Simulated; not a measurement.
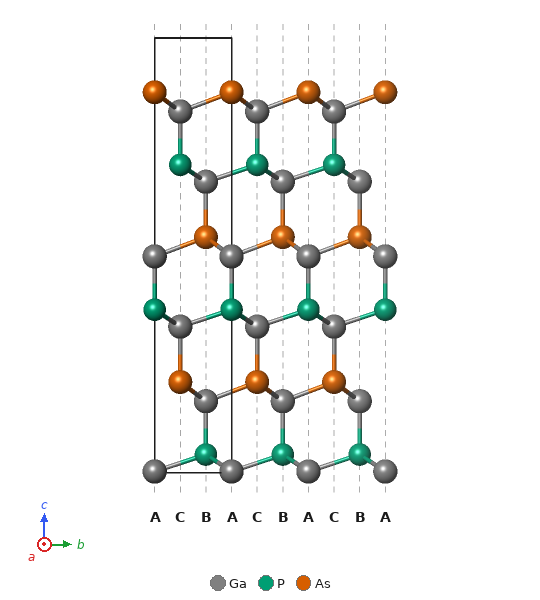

Projection along an edge of the hexagonal mesh, stacking direction c upwards. The dashed lines mark the three columns A (0, 0), B (1/3, 2/3) and C (2/3, 1/3). The sequence starts with the first layer at or above the cell's origin.

Ga2AsP. Coordinates: the geometry relaxed with DFT, PBEsol, plane waves, PAW.

Question: Give the sequence of layers in one repeat, with element and column.

Answer: Ga(A) – P(B) – Ga(B) – As(C) – Ga(C) – P(A) – Ga(A) – As(B) – Ga(B) – P(C) – Ga(C) – As(A) (twelve layers in 19.21 Å).

Question: How are the As and P layers alone stacked?

Answer: As and P layers alone: BCABCA, the cubic close-packed type.

Question: Which positions between or in the As and P layers do the other atoms fill?

Answer: Ga: six tetrahedral sites, counted in one hexagonal cell.

Heights of the layers:

```json
{"layer": "1", "atoms (column)": "Ga(A)", "height (Å)": "0.05", "to next (Å)": "0.75"}
{"layer": "2", "atoms (column)": "P(B)", "height (Å)": "0.80", "to next (Å)": "2.36"}
{"layer": "3", "atoms (column)": "Ga(B)", "height (Å)": "3.15", "to next (Å)": "0.85"}
{"layer": "4", "atoms (column)": "As(C)", "height (Å)": "4.00", "to next (Å)": "2.45"}
{"layer": "5", "atoms (column)": "Ga(C)", "height (Å)": "6.45", "to next (Å)": "0.75"}
{"layer": "6", "atoms (column)": "P(A)", "height (Å)": "7.20", "to next (Å)": "2.36"}
{"layer": "7", "atoms (column)": "Ga(A)", "height (Å)": "9.56", "to next (Å)": "0.85"}
{"layer": "8", "atoms (column)": "As(B)", "height (Å)": "10.41", "to next (Å)": "2.45"}
{"layer": "9", "atoms (column)": "Ga(B)", "height (Å)": "12.85", "to next (Å)": "0.75"}
{"layer": "10", "atoms (column)": "P(C)", "height (Å)": "13.60", "to next (Å)": "2.36"}
{"layer": "11", "atoms (column)": "Ga(C)", "height (Å)": "15.96", "to next (Å)": "0.85"}
{"layer": "12", "atoms (column)": "As(A)", "height (Å)": "16.81", "to next (Å)": "2.45"}
```

Cost: the PBEsol relaxation behind this (4 atoms in its input) needed 9.5 s of wall time on 2 threads of AMD EPYC 7R13 (Zen 3), with a peak memory of 0.53 GiB. Command: `dft run input.yaml --threads 2 --pin off --max-ram 29491MiB --backend cpu --events-out ev --progress --plain --runs-dir out`. The host was shared, and the program was a development build.
